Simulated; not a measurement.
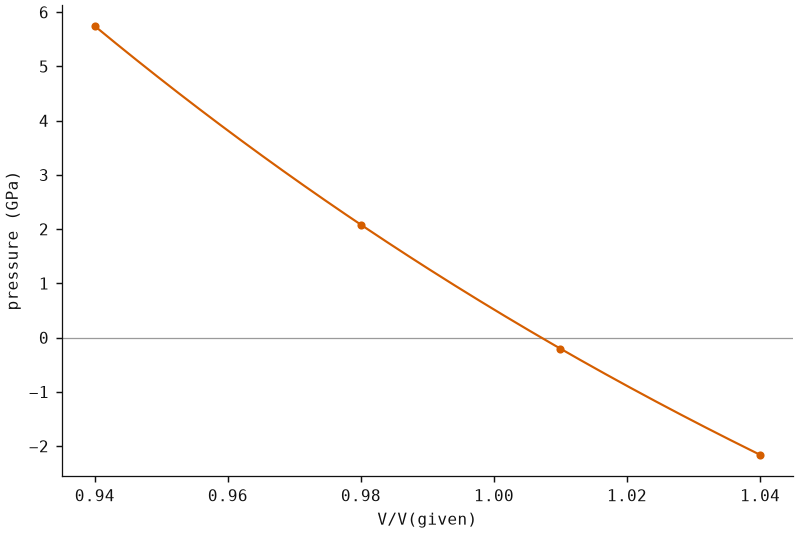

Plotted: pressure against V/V(given).

Calculation: periodic Kohn-Sham DFT of a crystal at fixed atoms, scaled to the stated factor times the given cell; pressure positive in compression, energy less spherical unpolarised free atoms. Level: PBEsol.

For which of these solids was it computed?
A. AlAs, F-43m (No. 216), 22.7 Å³/atom
B. Be, P4_2/mnm (No. 136), 8.0 Å³/atom
C. Cu₃Pd, P4/mmm (No. 123), 12.5 Å³/atom

Answer. A, AlAs: pressure from −2.161 GPa to 5.743 GPa. The others give: Cu₃Pd, pressure from −9.5 GPa to 7.4 GPa; Be, pressure from −5.5 GPa to 6.8 GPa.

For Be, limits of the calculation: no gap: field gradients move with the k mesh; the atomic fractions, and in a volume scan the shape, are frozen while scaling, which makes layered, chain and framework solids too stiff.

For Cu₃Pd, limits of the calculation: PAW files made with PBE; field gradient without spin-orbit coupling on heavy atoms; no gap: field gradients move with the k mesh; the atomic fractions, and in a volume scan the shape, are frozen while scaling, which makes layered, chain and framework solids too stiff.

Time and hardware: 13 timed runs behind this (inputs of 2 to 4 atoms) needed 3.9 to 45 s of wall time each (median 4.9 s), on one thread of Intel Xeon Platinum 8488C (Sapphire Rapids). The hosts were shared with other jobs. The program was a development build.
